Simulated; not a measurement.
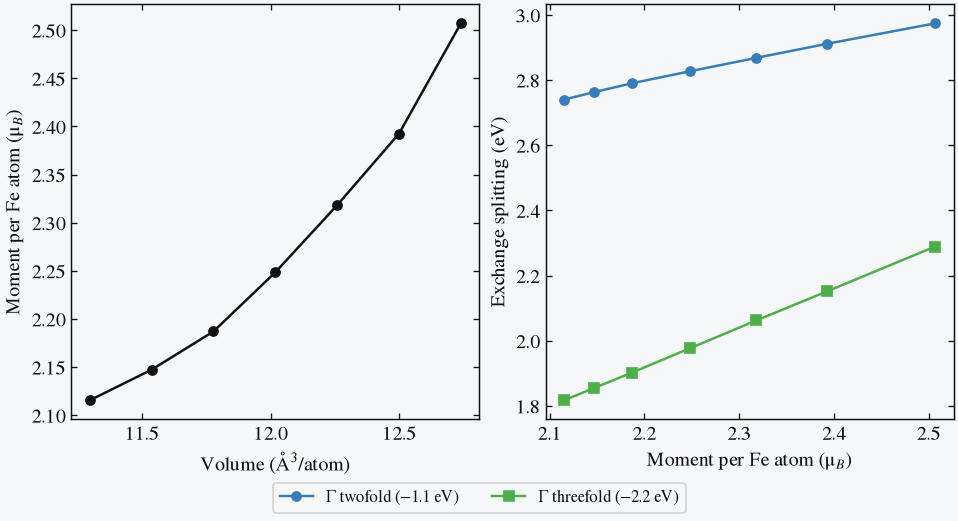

Left: net moment of the cell per Fe atom against volume. Right: exchange splitting (minority less majority energy of one level, in eV) against that moment. Levels are named by k point, degeneracy and the majority energy from the Fermi level at the middle volume.

System: bcc Fe, space group Im-3m (No. 229), 1 atom in the primitive cell. The ferromagnetic cell is scaled at fixed shape and fractional positions; at the middle volume, cubic a = 2.886 Å. Method: PBE, built-in PAW, collinear spin, ferromagnetic start, no spin-orbit coupling, 13×13×13 k mesh, 420 eV cutoff, Fermi-Dirac smearing of 0.05 eV.

How do moment and exchange splitting change with volume, and how are they related?

Answer. The moment grows from 2.12 to 2.51 μB as the cell expands, and the splittings follow: 2.74 to 2.97 eV for Γ twofold (−1.1 eV) and 1.82 to 2.29 eV for Γ threefold (−2.2 eV). Splitting over moment is 1.19 to 1.30 and 0.86 to 0.91 eV per μB, so Δ = I·m with one constant I holds only roughly.

```
volume (Å³/atom)  moment (μB per Fe)  Γ twofold (−1.1 eV)  Γ threefold (−2.2 eV)
           11.30                2.12                 2.74                   1.82
           11.54                2.15                 2.76                   1.85
           11.78                2.19                 2.79                   1.90
           12.02                2.25                 2.83                   1.98
           12.26                2.32                 2.87                   2.06
           12.50                2.39                 2.91                   2.15
           12.74                2.51                 2.97                   2.29
```

Wall time of the runs: PBE single point (6 runs), 2.5 to 3.3 s each on one thread of Intel Xeon at 2.3 GHz; PBE band structure, 2.9 s on 2 threads of Arm Neoverse V1. Launch command of the longest: `dft run input.yaml --threads 1 --pin off --max-ram 3584MiB --backend cpu --events-out ev --progress --plain --runs-dir out`. The times give a sense of scale, and aren't a controlled comparison. The hosts were shared, and the program was a development build.
